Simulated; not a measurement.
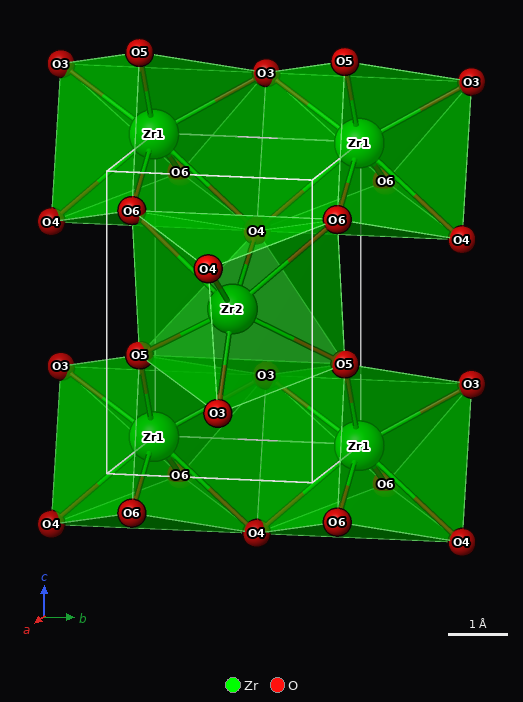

Figure 1. The structure (polyhedral view of the cell of the calculation, seen slightly off an axis; polyhedra are completed across the faces of the cell; atoms are numbered from 1 in the order of the input).

**Two runs on ZrO2**

System: ZrO2 (P2₁, 6 atoms in the cell).
Method of run A: DFT PBE, scalar-relativistic, plane waves, PAW, PAW set soft_1, no spin polarisation.

The structure derives from an entry of the Crystallography Open Database. Text and figures count atoms from 1; the logs count them from 0 in places.

**The input, run A**
```yaml
crystal:
  lattice:
    - [3.6208126316, 0.0, 0.0]
    - [0.0, 3.6208126316, 0.0]
    - [0.0, 0.0, 5.28428118]
  atoms:
    - { symbol: Zr, position: [0.0290382396, -0.0003186187, 0.0] }
    - { symbol: Zr, position: [0.5290382396, 0.5003186187, 0.5] }
    - { symbol: O, position: [-0.1720608226, 0.4997387988, 0.1925174606] }
    - { symbol: O, position: [0.0064907665, 0.4948077954, 0.6925174606] }
    - { symbol: O, position: [0.3279391774, 0.0002612012, 0.3074825394] }
    - { symbol: O, position: [0.5064907665, 0.0051922046, 0.8074825394] }
basis:
  ecutwfc: 520.0
kpoints:
  mp_grid: { grid: [6, 6, 4] }
hamiltonian:
  xc: pbe
  pseudopotentials: { kind: paw, paw: { folder: soft_1 } }
scf:
  occupations: { method: gaussian, width: 0.05 }
output:
  forces: true
  stress: true
  eigenvalues: true
```

Command:
```bash
dft run input.yaml --threads 2 --pin off --max-ram 4096MiB --backend cpu --events-out ev --progress --plain --runs-dir out
```

Hardware: 2 threads of Arm Neoverse N1, 98 GiB of memory available, shared host.

**Output, shortened to warnings, some set-up lines, iterations and results (run A)**
```
Basis set: ecut = 520 eV, 1859 PW (Γ), exchange–correlation on 54×54×80 points (8 copies of the dense FFT grid, shifted against one another)
Symmetry: 2 space group operations
k-points: 56 of 144 (time reversal used)
Initial density: superposition of atomic densities (chi_scale 0.1, normalization cell, long waves kept (reshape's long-wave potential 0.00 eV rms))
[...]
SCF iter   1: F=—  HF=-10647.559862 eV  |F-HF|=—  |Δ(HF+E_count)|=         —  Δρ=6.02e-2  dr2=2.36e0  ethr=3.10e-3  ⟨swp⟩=6.0  Hψ=7123  notcnv=0
SCF iter   2: F=—  HF=-10647.307483 eV  |F-HF|=—  |Δ(HF+E_count)|=   2.52e-1  Δρ=3.42e-2  dr2=5.91e-1  ethr=3.10e-3  ⟨swp⟩=2.6  Hψ=3124  notcnv=0  defer=95
SCF iter   3: F=—  HF=-10647.299918 eV  |F-HF|=—  |Δ(HF+E_count)|=   7.56e-3  Δρ=1.54e-2  dr2=1.94e-1  ethr=1.23e-3  ⟨swp⟩=2.0  Hψ=2497  notcnv=0  defer=95
SCF iter   4: F=—  HF=-10647.284664 eV  |F-HF|=—  |Δ(HF+E_count)|=   1.53e-2  Δρ=3.48e-3  dr2=7.10e-3  ethr=4.05e-4  ⟨swp⟩=2.1  Hψ=2752  notcnv=0  defer=94
SCF iter   5: F=—  HF=-10647.290781 eV  |F-HF|=—  |Δ(HF+E_count)|=   6.12e-3  Δρ=6.27e-4  dr2=2.69e-4  ethr=1.48e-5  ⟨swp⟩=2.0  Hψ=2466  notcnv=0  defer=38
SCF iter   6: F=—  HF=-10647.291163 eV  |F-HF|=—  |Δ(HF+E_count)|=   3.82e-4  Δρ=2.01e-4  dr2=2.22e-5  ethr=5.61e-7  ⟨swp⟩=2.6  Hψ=2807  notcnv=0  defer=38
SCF iter   7: F=—  HF=-10647.291198 eV  |F-HF|=—  |Δ(HF+E_count)|=   3.53e-5  Δρ=1.97e-4  dr2=2.28e-5  ethr=4.62e-8  ⟨swp⟩=2.0  Hψ=2642  notcnv=0  defer=38
SCF iter   8: F=—  HF=-10647.291195 eV  |F-HF|=—  |Δ(HF+E_count)|=   3.67e-6  Δρ=1.78e-5  dr2=1.65e-7  ethr=4.62e-8  ⟨swp⟩=2.0  Hψ=2307  notcnv=0  defer=38
SCF iter   9: F=-10647.291195 eV  HF=-10647.291195 eV  |F-HF|=3.01e-9  |Δ(HF+E_count)|=   1.95e-7  Δρ=2.36e-6  dr2=2.91e-9  ethr=2.08e-10  ⟨swp⟩=8.8  Hψ=7261  notcnv=0
SCF 1 converged in 9 iterations: F = -10647.291195 eV  dr2 = 2.91e-9
SCF converged after 9 iterations
Free energy (F): -10647.291195 eV
Harris-Foulkes:  -10647.291195 eV  (|F-HF|=3.01e-9)
Internal energy: -10647.291195 eV  (E = F + TS)
E sigma→0 (E₀):  -10647.291195 eV
Fermi energy:    12.430549 eV
--- Per-component energies (eV) ---
  E_band       = -165.051928
  E_kinetic    = 1311.995110
  E_local      = -2351.477567  (includes V_loc(G=0)·N_el)
  E_nonlocal   = 354.191227
  E_hartree    = 808.836782
  E_xc         = -599.918269
  E_vxc        = -736.416402  (∫ρ·V_xc dr)
  E_paw        = -6577.825582  (= ΣΔE_a)
  E_vpaw       = -361.019232  (= ΣTr[D̂ρ^β])
  E_aug_tail   = 0.000807  (compensation charges beyond the density's cutoff)
  E_ewald      = -3593.093703
  E_smearing   = -0.000000  (= −TS)
  E_closure    = 0.000000  (closes the sum)
  Σ components = -10647.291195   (vs F -10647.291195, Δ=0.00e0)
--- Forces (eV/Å), atoms counted from 1 ---
  atom   1  Zr    -1.58017826     0.03416700    -1.56556079
  atom   2  Zr    -1.58017826    -0.03416700     1.56556079
  atom   3  O      1.32419175     0.00346690    -2.06569028
  atom   4  O      0.25596834     0.18830254     0.72810891
  atom   5  O      1.32419175    -0.00346690     2.06569028
  atom   6  O      0.25596834    -0.18830254    -0.72810891
  max |Σ_I F_I| component: 3.63e-5 eV/Å
--- Stress (GPa, compression-positive) ---
       14.427161       0.000000      -0.000000
        0.000000      -2.230833      -0.063114
       -0.000000      -0.063114       5.162690
  P = ⅓ Tr σ = 5.7863 GPa (57.863 kbar)
```

For run B the input was changed thus:
```diff
-basis:
-  ecutwfc: 520.0
+  hubbard: { sites: [{ species: Zr, l: d, u_eff: 6.0 }], double_counting: fll }
```

What does this change do to the results?

The total energies belong to different models, so their difference says nothing on which is more stable or more accurate. The gap on the mesh goes from 3.31 to 4.52 eV. The pressure goes from 5.79 to 13.59 GPa. The largest force goes from 2.454 to 2.843 eV/Å. The number of SCF iterations is the same. The plane waves at Γ go from 1859 to 1345.

**Output, shortened to warnings, some set-up lines, iterations and results (run B)**
```
Basis set: ecut = 420 eV, 1345 PW (Γ), exchange–correlation on 50×50×72 points (8 copies of the dense FFT grid, shifted against one another)
Symmetry: 2 space group operations
k-points: 56 of 144 (time reversal used)
Initial density: superposition of atomic densities (chi_scale 0.1, normalization cell, long waves of neutral atoms under a Hubbard term (reshape's long-wave potential 0.00 eV rms, cloud 2.41 Å wide))
[...]
SCF iter   1: F=—  HF=-10638.369036 eV  |F-HF|=—  |Δ(HF+E_count)|=         —  Δρ=8.65e-2  dr2=5.31e0  ethr=3.10e-3  ⟨swp⟩=6.0  Hψ=7114  notcnv=0
SCF iter   2: F=—  HF=-10637.490059 eV  |F-HF|=—  |Δ(HF+E_count)|=   8.79e-1  Δρ=4.11e-2  dr2=6.10e-1  ethr=3.10e-3  ⟨swp⟩=2.0  Hψ=3265  notcnv=0  defer=95
SCF iter   3: F=—  HF=-10637.513350 eV  |F-HF|=—  |Δ(HF+E_count)|=   2.33e-2  Δρ=1.95e-2  dr2=2.04e-1  ethr=1.27e-3  ⟨swp⟩=2.0  Hψ=1826  notcnv=0  defer=95
SCF iter   4: F=—  HF=-10637.546736 eV  |F-HF|=—  |Δ(HF+E_count)|=   3.34e-2  Δρ=2.50e-3  dr2=4.21e-3  ethr=4.24e-4  ⟨swp⟩=2.6  Hψ=2745  notcnv=0  defer=95
SCF iter   5: F=—  HF=-10637.550829 eV  |F-HF|=—  |Δ(HF+E_count)|=   4.09e-3  Δρ=7.03e-4  dr2=3.10e-4  ethr=8.77e-6  ⟨swp⟩=2.1  Hψ=2660  notcnv=0  defer=95
SCF iter   6: F=—  HF=-10637.551138 eV  |F-HF|=—  |Δ(HF+E_count)|=   3.09e-4  Δρ=5.73e-4  dr2=1.81e-4  ethr=6.46e-7  ⟨swp⟩=2.0  Hψ=2481  notcnv=0  defer=95
SCF iter   7: F=—  HF=-10637.551117 eV  |F-HF|=—  |Δ(HF+E_count)|=   2.06e-5  Δρ=1.41e-4  dr2=9.48e-6  ethr=3.77e-7  ⟨swp⟩=2.0  Hψ=2463  notcnv=0  defer=95
SCF iter   8: F=—  HF=-10637.551124 eV  |F-HF|=—  |Δ(HF+E_count)|=   7.08e-6  Δρ=2.33e-5  dr2=3.03e-7  ethr=1.98e-8  ⟨swp⟩=2.0  Hψ=2471  notcnv=0  defer=95
SCF iter   9: F=-10637.551125 eV  HF=-10637.551125 eV  |F-HF|=6.20e-9  |Δ(HF+E_count)|=   5.07e-7  Δρ=4.41e-6  dr2=1.20e-8  ethr=2.08e-10  ⟨swp⟩=10.8  Hψ=8018  notcnv=0
SCF 1 converged in 9 iterations: F = -10637.551125 eV  dr2 = 1.20e-8
SCF converged after 9 iterations
Free energy (F): -10637.551125 eV
Harris-Foulkes:  -10637.551125 eV  (|F-HF|=6.20e-9)
Internal energy: -10637.551125 eV  (E = F + TS)
E sigma→0 (E₀):  -10637.551125 eV
Fermi energy:    13.586373 eV
--- Per-component energies (eV) ---
  E_band       = -154.582233
  E_kinetic    = 1315.520880
  E_local      = -2353.854255  (includes V_loc(G=0)·N_el)
  E_nonlocal   = 351.656534
  E_hartree    = 812.394745
  E_xc         = -601.234570
  E_vxc        = -738.000764  (∫ρ·V_xc dr)
  E_hubbard    = 9.178997  (on-site DFT+U / exact-exchange correction)
  E_vhub       = 6.817794  (the Hubbard potential's part of the band-sum identity)
  E_paw        = -6578.122873  (= ΣΔE_a)
  E_vpaw       = -361.516567  (= ΣTr[D̂ρ^β])
  E_aug_tail   = 0.003120  (compensation charges beyond the density's cutoff)
  E_ewald      = -3593.093703
  E_smearing   = -0.000000  (= −TS)
  E_closure    = -0.000000  (closes the sum)
  Σ components = -10637.551125   (vs F -10637.551125, Δ=0.00e0)
--- Forces (eV/Å), atoms counted from 1 ---
  atom   1  Zr    -2.18898698     0.03124390    -1.81332520
  atom   2  Zr    -2.18898698    -0.03124390     1.81332520
  atom   3  O      1.57690956     0.00841787    -2.29901338
  atom   4  O      0.61205879     0.20082484     1.01090007
  atom   5  O      1.57690956    -0.00841787     2.29901338
  atom   6  O      0.61205879    -0.20082484    -1.01090007
  max |Σ_I F_I| component: 3.73e-5 eV/Å
--- Stress (GPa, compression-positive) ---
       23.486185       0.000000      -0.000000
        0.000000       3.524427      -0.111033
       -0.000000      -0.111033      13.773447
  P = ⅓ Tr σ = 13.5947 GPa (135.947 kbar)
Occupation matrices written to [file]
```

**The two runs side by side**

```tsv
quantity	run A	run B
outcome	converged	converged
free energy per atom (eV)	−1774.5485	−1772.9252
gap on the mesh (eV)	3.31	4.52
pressure (GPa)	5.79	13.59
largest force (eV/Å)	2.454	2.843
SCF iterations	9	9
irreducible k-points	56	56
plane waves at Γ	1859	1345
wall time (shared host)	14 s	13 s
```
